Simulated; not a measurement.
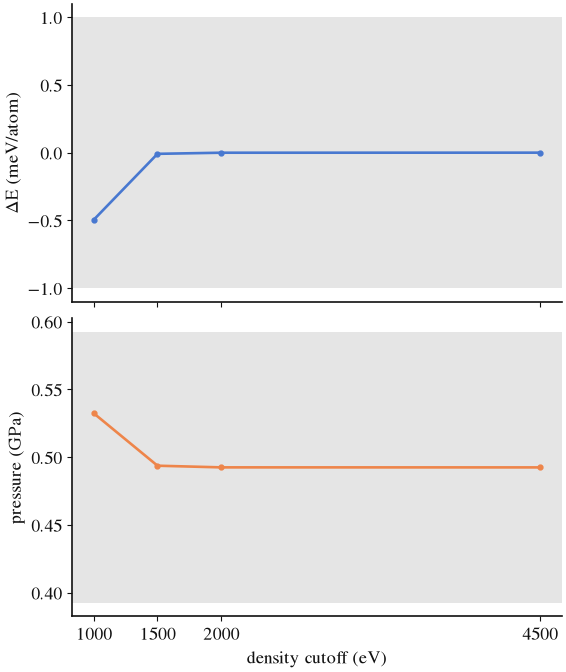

Convergence test: the density cutoff is varied and all else is held.
- system: Al3Cu (P4/mmm, 4 atoms in the cell)
- method: unnamed code, DFT r2SCAN, scalar-relativistic, plane waves, PAW; cutoff 500 eV, 16×16×6 k-mesh, Gaussian smearing of 0.1 eV
ΔE is the free energy less its value at the largest setting, 4500 eV.
Dashed lines or grey bands mark the tolerance: 1 meV/atom and 0.1 GPa.
The atoms sit off their equilibrium sites.

> What is enough for the free energy to 1 meV/atom?

The free energy is within 1 meV/atom of the largest setting's value at every setting shown, 1000 eV included. The largest deviation is 0.5 meV/atom.

> And the pressure, to 0.1 GPa?

The pressure is within 0.1 GPa of the largest setting's value at every setting shown, 1000 eV included. The largest deviation is 0.04 GPa.

Time and hardware: 4 timed runs behind this (r2SCAN single point; inputs of 4 atoms) took 36 to 63 s of wall time each, on one thread of AMD EPYC (Zen 3) or Arm Neoverse V1. The hosts were shared, and the program was a development build.
